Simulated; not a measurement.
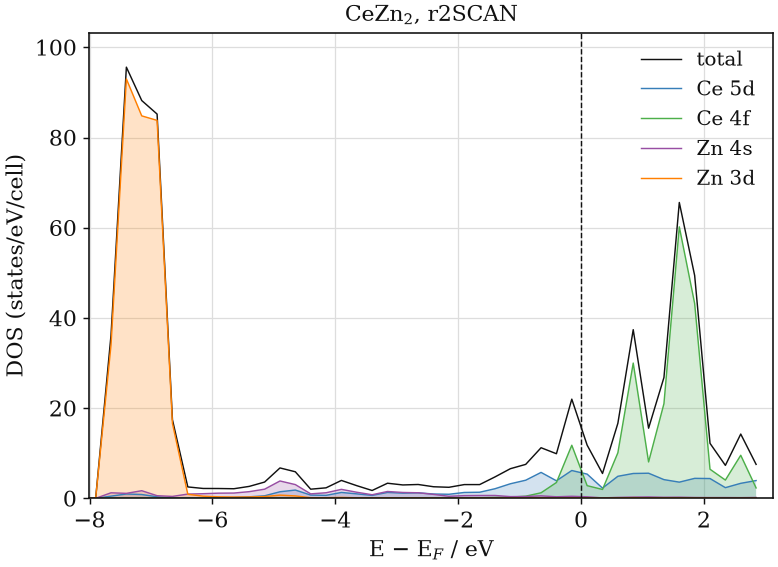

Density of states. Energies are counted from the Fermi level. The partial curves are projected on Löwdin-orthogonalised atomic shells.

Calculation on CeZn₂, space group Imma, 12 atoms in the cell.

Level of theory: DFT with r2SCAN, PAW plane waves, spin-polarised, 5×5×3 k mesh, 500 eV cutoff.

Q: What is the density of states at the Fermi level?

A: It is a metal. The density of states at the Fermi level isn't well fixed here: it changes fast, and within 0.3 eV it runs from 6.8 to 22 per eV and cell.

Q: Where is the centre of the Ce 4f band?

A: Over the range shown, the centre of the Ce 4f weight lies 1.3 eV above the Fermi level, and about 10 % of the shell is filled.

Q: Where is the tallest peak in the window, and which states make it?

A: The tallest peak in the window is at −7.4 eV; by projected weight it is Zn 3d almost alone.

This magnetic state lies 3 meV an atom above the lowest one found.

Run time: the run behind this (12 atoms in its input) took 12 min on 2 threads (processor not recorded). The program was a development build.
